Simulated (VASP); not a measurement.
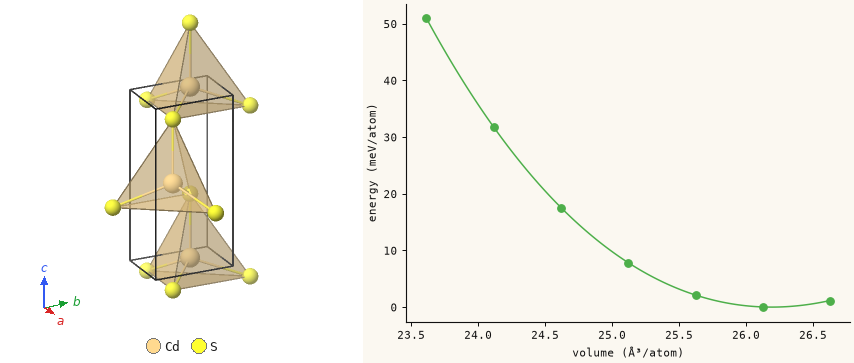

The figure shows the energy against volume for CdS, space group P6_3mc (No. 186). The conventional cell is drawn beside the plot.

Cell as given: a = 4.150 Å, b = 4.150 Å, c = 6.737 Å, α = 90.00°, β = 90.00°, γ = 120.00°; 4 atoms.

Method: plane-wave DFT, no spin polarisation; energies at scaled volumes of the given cell, shape and fractions fixed, counted from the fit's minimum, third-order Birch-Murnaghan fit (VASP 6.6.1). Level: PBE.

```tsv
setting	value
k mesh	7×7×4
occupations	Fermi–Dirac
smearing width	0.05 eV
potentials	VASP PAW PBE potentials, recommended
wave cutoff	520 eV
```

How stiff is the solid, and where is its volume at rest?

A third-order Birch–Murnaghan fit gives V0 = 26.19 Å³/atom, B0 = 53.1 GPa and B′ = 4.6.

Caveats: shape and atomic fractions are frozen while scaling, which makes layered, chain and framework solids too stiff.

Wall times with 4 atoms in the input: PBE single point, 38 s; PBE equation of state (7 runs), 37 s to 4.7 min each. They ran on one MPI rank of Intel Xeon Platinum 8559C (Emerald Rapids). This isn't a like-for-like benchmark. The hosts were shared with other jobs.
